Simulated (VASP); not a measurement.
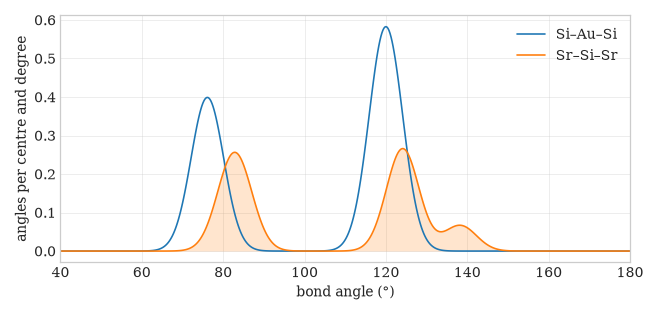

Bond-angle distributions computed from the structure of SrSi3Au; each angle is a Gaussian of σ = 4.0°. Bonds counted: Au–Si up to 3.01 Å, Si–Sr up to 3.73 Å. Basis of the simulation: coordinates from a relaxation with VASP Kohn-Sham DFT of a periodic cell, PBE with rVV10, VASP PAW PBE potentials, recommended in VASP 6.6.1.

Where do the angles cluster?

Answer. Si–Au–Si: 76° (4 per centre); 119–121° (6 per centre)
Sr–Si–Sr: 81–85° (2.67 per centre); 124° (2.67 per centre); 138° (0.67 per centre)

The structure has space group I4mm (No. 107); other forms of this composition would give other results.

Timing: the VASP run behind this (5 atoms in its input) took 10 min of wall time on one MPI rank of AMD EPYC 9R45 (Zen 5). Command: `mpirun -np 1 vasp_std > vasp.out`. The host was shared, so the time is rough.
